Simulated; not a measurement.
# AlRh (Pm-3m): relaxation of cell and atoms with BLYP+D3(BJ)

Aim: the relaxation of cell and atoms of AlRh with BLYP+D3(BJ).

All numbers are computed with an electronic-structure code; they aren't measurements. Logs are shortened: lines on timing, memory, paths and dates and some standing lists are left out, and cuts for length are marked.

### 1 The crystal as given

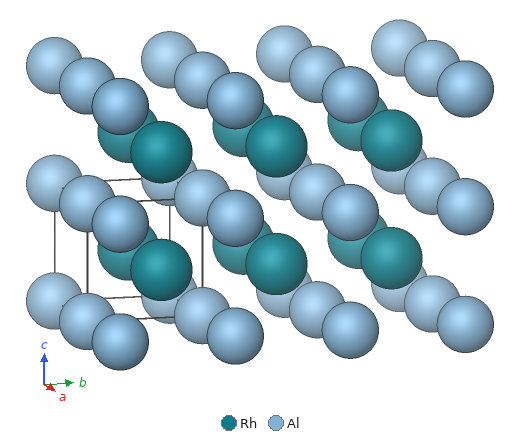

The structure, seen slightly off an axis (rhodium blue, aluminium light blue).

The cell comes from a database or a generator and needn't be the stable form of this composition.

### 2 Relaxation of cell and atoms, BLYP+D3(BJ)

File input.yaml:

```yaml
crystal:
  lattice:
    - [2.97732247, 0.0, 0.0]
    - [0.0, 2.97732247, 0.0]
    - [0.0, 0.0, 2.97732247]
  atoms:
    - { symbol: Rh, position: [0.5, 0.5, 0.5] }
    - { symbol: Al, position: [0.0, 0.0, 0.0] }
hamiltonian:
  xc: blyp
  pseudopotentials: { kind: paw }
  dispersion: d3bj
kpoints:
  mp_grid: { grid: [9, 9, 9] }
scf:
  occupations: { method: fermi_dirac, width: 0.05 }
output:
  forces: true
  stress: true
  eigenvalues: true
relax:
  f_tol: 0.01
  max_steps: 40
  cell: { stress_tol: 0.05 }
```

Potentials or basis: built-in PAW.

Run with:

```
> dft run input.yaml --threads 2 --pin off --max-ram 5632MiB --backend cpu --events-out ev --progress --plain --runs-dir out
```

The program printed:

```text
Warning: RAYON_NUM_THREADS=2 ignored (pool sized by the plan → 2); use --threads N
Engine: dft, aarch64-unknown-linux-gnu
Pseudopotentials: kind: paw
Pseudopotential: Rh, paw, valence charge 17, recommended cutoff 420 eV (normal), Rh.paw
Pseudopotential: Al, paw, valence charge 3, recommended cutoff 420 eV (normal), Al.paw
Functional definition: BLYP
  parameter beta = 0.0042
  parameter a = 0.04918
  parameter b = 0.132
  parameter c = 0.2533
  parameter d = 0.349
  exchange = b88_x(beta = beta)
  correlation = lyp_c(a = a, b = b, c = c, d = d)
Crystal: 2 atoms, lattice volume = 26.392 Å³
Basis set: ecut = 420 eV, 485 PW (Γ), exchange–correlation on 40×40×40 points (8 copies of the dense FFT grid, shifted against one another)
Bands: 14, of which v1, the nominal top of the filled ones, is band 10 counted from 1 (9 counted from 0)
Symmetry: 48 space group operations
Space group: Pm-3m (ITA 221), of the structure as read, at distance tolerance 3.0e-5 Å
k-points: 35 of 729
Non-local potential: Rh, projectors of the file, l = 0: 3, l = 1: 2, l = 2: 2, l = 3: 1
Non-local potential: Al, projectors of the file, l = 0: 2, l = 1: 2, l = 2: 1
PAW form: soft (Blöchl's): semilocal exchange-correlation on the pseudo side does not see the compensation charge
PAW frozen core: Rh, regenerated for the run's functional, and the local potential with it (the file was generated under x = pbe(κ = 0.804, μ = 0.2195149727645171), c = pbe(β = 0.06672455060314922))
PAW frozen core: Al, regenerated for the run's functional, and the local potential with it (the file was generated under x = pbe(κ = 0.804, μ = 0.2195149727645171), c = pbe(β = 0.06672455060314922))
PAW one-centre angular grid: Rh, 590 points (default); XC on 64 Gauss nodes
PAW one-centre angular grid: Al, 110 points (default); XC on 64 Gauss nodes
Initial density: superposition of atomic densities (neutral atoms: chi_scale 0, normalization atom), corrected by the library's trained network
Initial wavefunctions: pseudopotential atomic-orbital guess
Functional: x = b88, c = lyp
SCF iter   1: F=—  HF=-6962.193179 eV  |F-HF|=—  |Δ(HF+E_count)|=         —  Δρ=1.22e-2  dr2=5.14e-2  ethr=1.77e-3  ⟨swp⟩=5.2  Hψ=2473  notcnv=0
preconditioner: auto → none  [insulator: Δε(μ)=0.247 eV  Ē_g=9.394 eV  σ=0.050 eV  W_gap=0.81  n_scr=6 (ndim 8)  ℏωp=25.0 eV  f_vac=0.000  D(μ)=0.30/eV (n_scr^D=0)  ε∞_Penn≈8.1]
SCF iter   2: F=—  HF=-6962.185044 eV  |F-HF|=—  |Δ(HF+E_count)|=   8.14e-3  Δρ=3.32e-3  dr2=3.55e-3  ethr=2.57e-4  ⟨swp⟩=2.0  Hψ=895  notcnv=0  defer=1
SCF iter   3: F=—  HF=-6962.184770 eV  |F-HF|=—  |Δ(HF+E_count)|=   2.74e-4  Δρ=1.06e-3  dr2=3.29e-4  ethr=1.78e-5  ⟨swp⟩=1.0  Hψ=492  notcnv=0  defer=1
SCF iter   4: F=—  HF=-6962.184794 eV  |F-HF|=—  |Δ(HF+E_count)|=   2.44e-5  Δρ=1.01e-4  dr2=6.27e-7  ethr=1.65e-6  ⟨swp⟩=2.3  Hψ=671  notcnv=0  defer=1
SCF iter   5: F=—  HF=-6962.184820 eV  |F-HF|=—  |Δ(HF+E_count)|=   2.53e-5  Δρ=1.09e-5  dr2=4.06e-8  ethr=3.14e-9  ⟨swp⟩=2.0  Hψ=700  notcnv=0  defer=1
SCF iter   6: F=-6962.184820 eV  HF=-6962.184820 eV  |F-HF|=4.38e-10  |Δ(HF+E_count)|=   9.14e-9  Δρ=2.63e-6  dr2=1.43e-9  ethr=2.03e-10  ⟨swp⟩=2.1  Hψ=1610  notcnv=0
SCF 1 converged in 6 iterations: F = -6962.184820 eV  dr2 = 1.43e-9
relax step   1: F+E_penalty+E_count = -6962.18481971 eV  Δ(F+E_penalty+E_count) = +0.000e0 eV  max|allowed force component| = 9.532e-30 eV/Å  Δτ_max = 0.0000 Å  P = -4.387 GPa  Ω = 26.392 Å³  (6 SCF iters, dr2 threshold 1.00e-7 eV, accepted)
Crystal: 2 atoms, lattice volume = 25.754 Å³
Initial density: handed on by an earlier stage of this run
Initial wavefunctions: those handed on with the density
iter 1 solved again at ethr=1.87e-5 eV; its pass at ethr=3.10e-3 eV (dr2=3.74e-3 eV) is discarded
SCF iter   1: F=—  HF=-6962.193583 eV  |F-HF|=—  |Δ(HF+E_count)|=         —  Δρ=3.18e-3  dr2=3.23e-3  ethr=1.87e-5  ⟨swp⟩=1.0  Hψ=3105  notcnv=0
preconditioner: auto → none  [insulator: Δε(μ)=0.257 eV  Ē_g=9.542 eV  σ=0.050 eV  W_gap=0.80  n_scr=6 (ndim 8)  ℏωp=25.3 eV  f_vac=0.000  D(μ)=0.25/eV (n_scr^D=0)  ε∞_Penn≈8.1]
SCF iter   2: F=—  HF=-6962.192882 eV  |F-HF|=—  |Δ(HF+E_count)|=   7.01e-4  Δρ=9.82e-4  dr2=2.40e-4  ethr=1.61e-5  ⟨swp⟩=2.0  Hψ=637  notcnv=0
SCF iter   3: F=—  HF=-6962.192813 eV  |F-HF|=—  |Δ(HF+E_count)|=   6.93e-5  Δρ=2.22e-4  dr2=1.19e-5  ethr=1.20e-6  ⟨swp⟩=1.7  Hψ=598  notcnv=0
SCF iter   4: F=—  HF=-6962.192852 eV  |F-HF|=—  |Δ(HF+E_count)|=   3.87e-5  Δρ=2.95e-5  dr2=5.60e-8  ethr=5.95e-8  ⟨swp⟩=2.3  Hψ=670  notcnv=0
iter 5 did not close the SCF: its close was put off for the readings that it lacked (scf_convergence_deferred on its scf_iter line)
SCF iter   5: F=-6962.192852 eV  HF=-6962.192852 eV  |F-HF|=2.73e-10  |Δ(HF+E_count)|=   2.34e-7  Δρ=2.30e-6  dr2=1.34e-9  ethr=2.80e-10  ⟨swp⟩=2.0  Hψ=750  notcnv=0
SCF iter   6: F=-6962.192852 eV  HF=-6962.192852 eV  |F-HF|=1.82e-12  |Δ(HF+E_count)|=  5.03e-10  Δρ=4.45e-7  dr2=2.50e-11  ethr=6.72e-12  ⟨swp⟩=1.2  Hψ=1367  notcnv=0
SCF 2 converged in 6 iterations: F = -6962.192852 eV  dr2 = 2.50e-11
relax step   2: F+E_penalty+E_count = -6962.19285192 eV  Δ(F+E_penalty+E_count) = -8.032e-3 eV  max|allowed force component| = 3.392e-29 eV/Å  Δτ_max = 0.0000 Å  P = +0.655 GPa  Ω = 25.754 Å³  energy of the carried Pulay correction = +3.624e-4 eV  (6 SCF iters, dr2 threshold 2.00e-7 eV, accepted)
Crystal: 2 atoms, lattice volume = 25.835 Å³
iter 1 solved again at ethr=2.57e-7 eV; its pass at ethr=3.10e-3 eV (dr2=5.15e-5 eV) is discarded
SCF iter   1: F=—  HF=-6962.192942 eV  |F-HF|=—  |Δ(HF+E_count)|=         —  Δρ=4.08e-4  dr2=5.36e-5  ethr=2.57e-7  ⟨swp⟩=2.1  Hψ=2991  notcnv=0
preconditioner: auto → none  [insulator: Δε(μ)=0.257 eV  Ē_g=9.531 eV  σ=0.050 eV  W_gap=0.80  n_scr=6 (ndim 8)  ℏωp=25.3 eV  f_vac=0.000  D(μ)=0.26/eV (n_scr^D=0)  ε∞_Penn≈8.1]
SCF iter   2: F=—  HF=-6962.192965 eV  |F-HF|=—  |Δ(HF+E_count)|=   2.37e-5  Δρ=1.27e-4  dr2=4.04e-6  ethr=2.57e-7  ⟨swp⟩=2.0  Hψ=632  notcnv=0
SCF iter   3: F=—  HF=-6962.192964 eV  |F-HF|=—  |Δ(HF+E_count)|=   1.18e-6  Δρ=2.89e-5  dr2=2.12e-7  ethr=2.02e-8  ⟨swp⟩=1.6  Hψ=588  notcnv=0
iter 4 did not close the SCF: its close was put off for the readings that it lacked (scf_convergence_deferred on its scf_iter line)
SCF iter   4: F=-6962.192964 eV  HF=-6962.192964 eV  |F-HF|=3.52e-9  |Δ(HF+E_count)|=   1.90e-8  Δρ=3.90e-6  dr2=9.87e-10  ethr=1.06e-9  ⟨swp⟩=2.3  Hψ=659  notcnv=0
iter 5 did not close the SCF: its close was put off for the readings that it lacked (scf_convergence_deferred on its scf_iter line)
SCF iter   5: F=-6962.192964 eV  HF=-6962.192964 eV  |F-HF|=3.64e-12  |Δ(HF+E_count)|=   4.08e-9  Δρ=3.51e-7  dr2=2.40e-11  ethr=4.94e-12  ⟨swp⟩=2.0  Hψ=709  notcnv=0
SCF iter   6: F=-6962.192964 eV  HF=-6962.192964 eV  |F-HF|=0.00e0  |Δ(HF+E_count)|=  1.27e-11  Δρ=4.57e-8  dr2=2.23e-13  ethr=1.00e-12  ⟨swp⟩=1.0  Hψ=1120  notcnv=0
SCF 3 converged in 6 iterations: F = -6962.192964 eV  dr2 = 2.23e-13
relax step   3: F+E_penalty+E_count = -6962.19296430 eV  Δ(F+E_penalty+E_count) = -1.124e-4 eV  max|allowed force component| = 1.709e-29 eV/Å  Δτ_max = 0.0000 Å  P = -0.026 GPa  Ω = 25.835 Å³  energy of the carried Pulay correction = +3.158e-4 eV  (6 SCF iters, dr2 threshold 2.00e-7 eV, accepted)
Initial wavefunctions: pseudopotential atomic-orbital guess (no wavefunctions were taken with the density)
iter 1 solved again at ethr=1.30e-8 eV; its pass at ethr=3.10e-3 eV (dr2=2.60e-6 eV) is discarded
SCF iter   1: F=—  HF=-6962.192634 eV  |F-HF|=—  |Δ(HF+E_count)|=         —  Δρ=3.33e-5  dr2=4.14e-8  ethr=1.30e-8  ⟨swp⟩=3.0  Hψ=3909  notcnv=0
preconditioner: auto → none  [insulator: Δε(μ)=0.257 eV  Ē_g=9.529 eV  σ=0.050 eV  W_gap=0.80  n_scr=6 (ndim 8)  ℏωp=25.3 eV  f_vac=0.000  D(μ)=0.26/eV (n_scr^D=0)  ε∞_Penn≈8.1]
SCF iter   2: F=—  HF=-6962.192669 eV  |F-HF|=—  |Δ(HF+E_count)|=   3.55e-5  Δρ=1.58e-5  dr2=6.99e-9  ethr=2.07e-10  ⟨swp⟩=2.5  Hψ=832  notcnv=0
SCF iter   3: F=—  HF=-6962.192669 eV  |F-HF|=—  |Δ(HF+E_count)|=   6.95e-8  Δρ=3.00e-6  dr2=2.50e-10  ethr=3.49e-11  ⟨swp⟩=2.0  Hψ=730  notcnv=0
iter 4 did not close the SCF: its close was put off for the readings that it lacked (scf_convergence_deferred on its scf_iter line)
SCF iter   4: F=-6962.192669 eV  HF=-6962.192669 eV  |F-HF|=9.19e-11  |Δ(HF+E_count)|=   3.84e-9  Δρ=4.25e-7  dr2=9.46e-12  ethr=1.25e-12  ⟨swp⟩=2.0  Hψ=842  notcnv=0
iter 5 did not close the SCF: its close was put off for the readings that it lacked (scf_convergence_deferred on its scf_iter line)
SCF iter   5: F=-6962.192669 eV  HF=-6962.192669 eV  |F-HF|=1.82e-12  |Δ(HF+E_count)|=  1.00e-10  Δρ=4.10e-8  dr2=3.34e-13  ethr=1.00e-12  ⟨swp⟩=2.1  Hψ=577  notcnv=0
iter 6 did not close the SCF: its close was put off for the readings that it lacked (scf_convergence_deferred on its scf_iter line)
SCF iter   6: F=-6962.192669 eV  HF=-6962.192669 eV  |F-HF|=9.09e-13  |Δ(HF+E_count)|=  9.09e-13  Δρ=1.01e-8  dr2=1.47e-14  ethr=1.00e-12  ⟨swp⟩=1.0  Hψ=490  notcnv=0
iter 7 did not close the SCF: its close was put off for the readings that it lacked (scf_convergence_deferred on its scf_iter line)
SCF iter   7: F=-6962.192669 eV  HF=-6962.192669 eV  |F-HF|=0.00e0  |Δ(HF+E_count)|=    0.00e0  Δρ=1.59e-9  dr2=1.72e-16  ethr=1.00e-12  ⟨swp⟩=1.0  Hψ=490  notcnv=0
SCF iter   8: F=-6962.192669 eV  HF=-6962.192669 eV  |F-HF|=9.09e-13  |Δ(HF+E_count)|=  9.09e-13  Δρ=3.33e-10  dr2=8.33e-18  ethr=1.00e-12  ⟨swp⟩=2.0  Hψ=1237  notcnv=0
SCF 4 converged in 8 iterations: F = -6962.192669 eV  dr2 = 8.33e-18
relax step   4: F+E_penalty+E_count = -6962.19266906 eV  Δ(F+E_penalty+E_count) = +2.952e-4 eV  max|allowed force component| = 1.643e-29 eV/Å  Δτ_max = 0.0000 Å  P = -0.034 GPa  Ω = 25.835 Å³  stress off target by 3.45e-2 GPa  SCF on the basis re-selected at this cell (its energy is not comparable with the rows above)  (8 SCF iters)
basis re-selected at this cell: Δ(F+E_penalty+E_count) = +2.952e-4 eV, ΔP = -0.009 GPa vs the last step (what re-selecting the basis moved, of the pressure what is left beyond the Pulay correction that the steps carried, after the strain that the cell walked since its last selection, with what the two solves' SCF thresholds leave and, on support functions, any second-order correction that the steps lacked; it is no measure of the basis error at this ecutwfc). This SCF's stress stands 3.45e-2 GPa from its target on what of the cell is left free (relax.cell.stress_tol is 5.00e-2 GPa) and its largest allowed force component is 1.64e-29 eV/Å (relax.f_tol is 1.00e-2 eV/Å): within both
SCF converged after 8 iterations
Free energy (F): -6962.192669 eV
Harris-Foulkes:  -6962.192669 eV  (|F-HF|=9.09e-13)
Internal energy: -6962.190282 eV  (E = F + TS)
E sigma→0 (E₀):  -6962.191475 eV
Entropy (-TS):   -0.002387 eV (-1.194 meV/atom)
Fermi energy:    18.046928 eV
--- Per-component energies (eV) ---
  E_band       = -126.508246
  E_kinetic    = 605.441645
  E_local      = -2152.346335  (includes V_loc(G=0)·N_el)
  E_nonlocal   = 365.421884
  E_hartree    = 818.210650
  E_xc         = -260.480269
  E_vxc        = -305.736858  (∫ρ·V_xc dr)
  E_paw        = -4077.537995  (= ΣΔE_a)
  E_vpaw       = -275.710714  (= ΣTr[D̂ρ^β])
  E_aug_tail   = 0.000831  (compensation charges beyond the density's cutoff)
  E_ewald      = -2258.456912
  E_disp       = -2.543921  (pairwise vdW)
  E_core_change = 0.100139  (= ΣΔE_core)
  E_smearing   = -0.002387  (= −TS)
  E_closure    = 0.000000  (closes the sum)
  Σ components = -6962.192669   (vs F -6962.192669, Δ=0.00e0)
--- Forces (eV/Å), atoms counted from 1 ---
  atom   1  Rh    -0.00000000     0.00000000     0.00000000
  atom   2  Al    -0.00000000    -0.00000000    -0.00000000
  max |Σ_I F_I| component: 3.44e-29 eV/Å
--- Stress (GPa, compression-positive) ---
       -0.034464      -0.000000      -0.000000
       -0.000000      -0.034464      -0.000000
       -0.000000      -0.000000      -0.034464
  P = ⅓ Tr σ = -0.0345 GPa (-0.345 kbar)
--- Band table (eV; the first three rows and the last of 35) ---
  k-point 0: bands = ["-60.7936", "-28.6646", "-28.6646", "-28.6646", "7.1671", "13.0081", "13.0081", "16.2833", "16.2833", "16.2833", "23.2228", "23.2228", "23.2228", "27.8873"]
  k-point 1: bands = ["-60.7922", "-28.6836", "-28.6630", "-28.6630", "7.4047", "13.0814", "13.0912", "16.0541", "16.0541", "16.3082", "22.0519", "23.6432", "23.6432", "27.4774"]
  k-point 2: bands = ["-60.7888", "-28.7315", "-28.6591", "-28.6591", "8.0930", "13.1984", "13.2758", "15.5491", "15.5491", "16.3720", "20.1760", "24.7229", "24.7229", "26.5285"]
  k-point 34: bands = ["-60.7608", "-28.7863", "-28.7860", "-28.7860", "11.9633", "12.1653", "12.1653", "17.2942", "17.2942", "19.8370", "20.2407", "21.2647", "21.2647", "25.2734"]
--- Relaxed structure (3 steps of the walk, 3 accepted, 1 SCFs on fresh bases) ---
  F+E_penalty+E_count = -6962.19266906 eV   max|allowed force component| = 1.643e-29 eV/Å   (the final SCF, on the basis selected at the relaxed cell)
  cell:  # Å, volume = 25.8350 Å³
    - [2.9562144117603704, -1.9359608295142526e-34, 1.6049416203226964e-34]
    - [-4.503867422030567e-34, 2.9562144117603704, -3.209883240645393e-35]
    - [1.6049416203226964e-34, -3.209883240645393e-35, 2.9562144117603704]
  atoms:
    - { symbol: Rh, position: [0.49999999999999994, 0.49999999999999994, 0.49999999999999994] }
    - { symbol: Al, position: [1.751929902992648e-35, 3.0321863705566215e-36, 1.2256699728081108e-48] }
```

It took 2.5 s on 2 threads of Arm Neoverse V1, shared host; peak memory 0.28 GiB.

What came out:

| Item | Value |
| --- | --- |
| Free energy | -6962.1927 eV |
| Relaxed volume | 12.92 Å³/atom |
| Relaxed cell | a = 2.956 Å, b = 2.956 Å, c = 2.956 Å, α = 90.00°, β = 90.00°, γ = 90.00° |
| Space group after relaxing (to 0.05 Å) | Pm-3m (No. 221) |
| Energy gained by relaxing | 3.9 meV/atom |
| Ionic steps | 4 |
| Pressure after relaxing | 0.0 GPa |
| Band gap on the k mesh | none (metal or under the smearing width) |

The path:
| step | energy change (eV) | largest force (eV/Å) | volume (Å³) |
| --- | --- | --- | --- |
| 1 | 0.0000 | 0.0000 | 26.39 |
| 2 | -0.0080 | 0.0000 | 25.75 |
| 3 | -0.0081 | 0.0000 | 25.83 |
| 4 | -0.0078 | 0.0000 | 25.83 |

Final structure:
```
CELL_PARAMETERS angstrom
2.95621 0.00000 0.00000
0.00000 2.95621 0.00000
0.00000 0.00000 2.95621
ATOMIC_POSITIONS crystal
Rh 0.50000 0.50000 0.50000
Al 0.00000 0.00000 0.00000
```

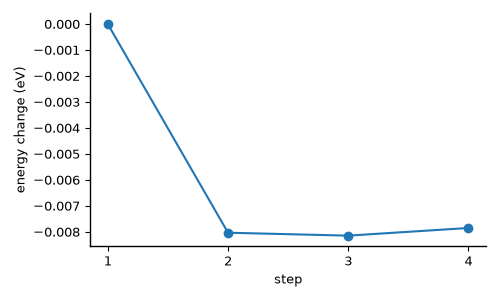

Energy along the run.

Caveat: the plane-wave basis is chosen anew once the cell has moved, so the energies of steps on either side of that aren't comparable; pairwise dispersion overbinds metals, which lowers pressure and volume; the PAW data sets come from PBE, with cores solved anew for the run's functional, which leaves a small shift of forces and pressure.
